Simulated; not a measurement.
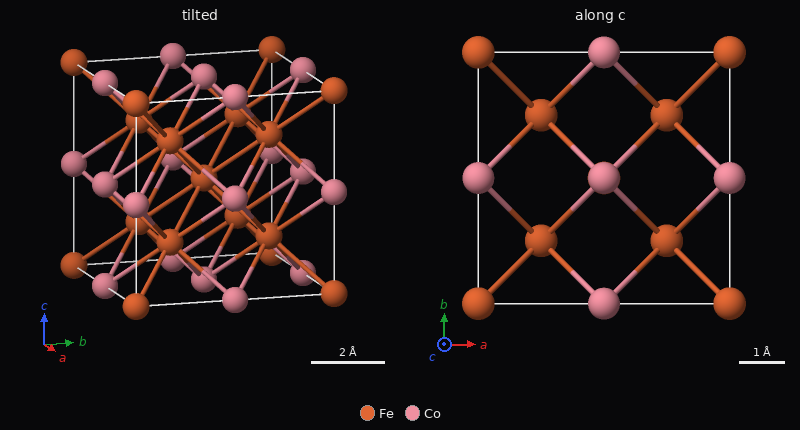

View slightly off an axis and along the c axis, drawn as a ball-and-stick model. The edges of the conventional unit cell are marked. Cell: a = 5.69 Å, b = 5.69 Å, c = 5.69 Å, α = 90.00°, β = 90.00°, γ = 90.00°.

The cell started as a structure listed in the Materials Project. Earlier steps of the study may have refined or changed the cell and positions. The program was used for an electronic-structure calculation on it.

### What is this?

The formula is Fe5Co3. The atoms follow space group Im-3m (No. 229); the Bravais lattice is body-centred cubic. With Z = 2, the cell contains 10 Fe, 6 Co. Each Co atom is coordinated by eight Fe in a cubic arrangement at about 2.5 Å. Fe takes two kinds of site: 2a with eight Fe in a cubic arrangement at about 2.5 Å; 8c with six Co and two Fe in a cubic arrangement (about 2.5 Å to Co, 2.5 Å to Fe). Some metal-metal contacts may not be counted. The bonds build a three-dimensional framework.

Method used: unnamed code, DFT PBE, scalar-relativistic, plane waves, PAW. It ran with a kinetic-energy cutoff of 420 eV, k-points about 0.16 Å⁻¹ apart, Gaussian smearing of 0.1 eV, collinear spins.

### Which atoms carry magnetic moments in this run, and how do they order?

The state reached is ferromagnetic. Sizes: Fe 2.5 to 2.7 μB and Co 1.8 μB; net moment 18.4 μB in the run's cell of 8 atoms.

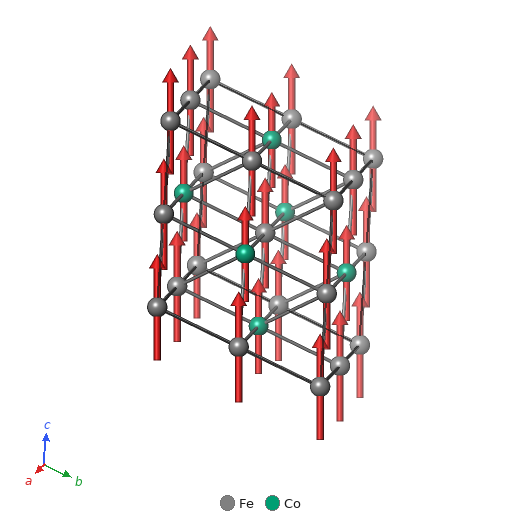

Site moments above 0.25 μB as arrows, small induced ones on non-metal atoms left out (red along the largest or up, blue against, purple across). The run's cell of 8 atoms is drawn, so axes and origin can differ from the first picture.

### Classify it as metallic or gapped, with the value.

No gap: in this calculation bands cross the Fermi level.

### What net charge does each kind of atom have (Bader)?

Fe -0.01 to +0.16 e; Co -0.21 e.

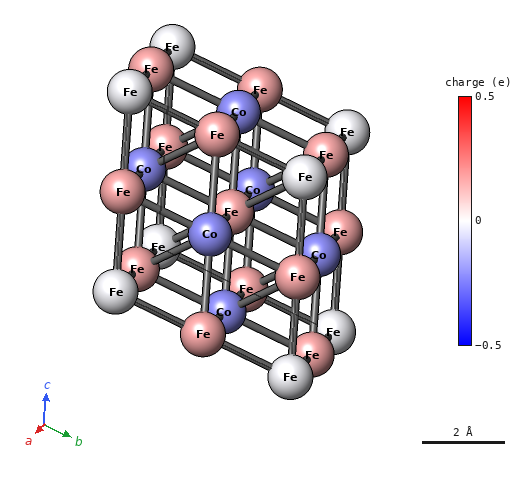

The atoms coloured by those charges. The run's cell of 8 atoms is drawn, so axes and origin can differ from the first picture.

### Has the structure come to rest?

Yes. All forces vanish to within 0.01 eV/Å. The pressure is 0.0 GPa, close to zero.

Time and hardware: the run behind this (8 atoms in its input, 2 SCF iterations) needed 2.6 min on 2 threads of AMD EPYC (Zen 3), with a peak memory of 1.1 GiB. The command was `dft run input.yaml --threads 2 --pin off --max-ram 5120MiB --backend cpu --events-out ev --progress --plain --runs-dir out`. The host was shared, so the time is rough. The program was a development build.
